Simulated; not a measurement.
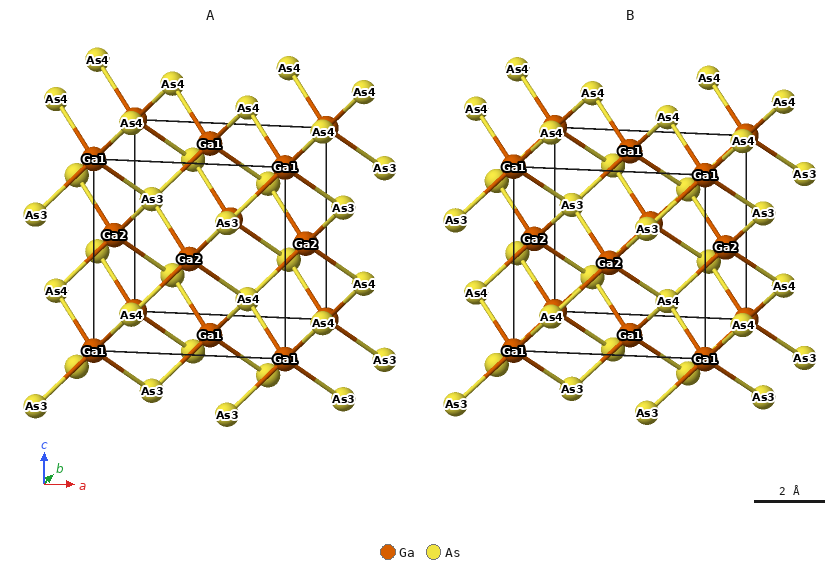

Two geometries of a crystal of GaAs (set up in F-43m): one is the relaxed structure, the other was perturbed away from it. A ball-and-stick model of the conventional cell (2 times the calculation's cell), seen slightly off an axis. Lengths and directions refer to the drawn axes.

These are results of DFT PBEsol, scalar-relativistic, plane waves, PAW, not measurements. Settings: plane-wave cutoff 420 eV; k-point mesh 10 × 10 × 6; occupations gaussian; smearing width 0.01 eV; no spin polarisation.

Question: Which is the distorted one, and what does the distortion cost?

Answer: Structure B is the perturbed one. Strain along c alone, −4.0 %, is applied. Symmetry leaves the atoms no freedom, so this is a single point. Energy change: +13.0 meV per atom. Pressure: 0.0 GPa before, 3.1 GPa after. The principal stresses (compression positive) are 4.6 GPa along c and 2.4 GPa across it. All forces vanish by symmetry. Some distances before and after: As–Ga 2.450 → 2.418 Å. The space group (tolerance 0.01 Å) goes from F-43m (No. 216) to I-4m2 (No. 119).

Two of the runs behind this (PBEsol single point; inputs of 4 atoms) needed 24 s of wall time each, on one thread of Arm Neoverse V1. Launch command: `dft run input.yaml --threads 1 --pin off --max-ram 2560MiB --backend cpu --events-out ev --progress --plain --runs-dir out`. The hosts were shared with other jobs. The program was a development build.
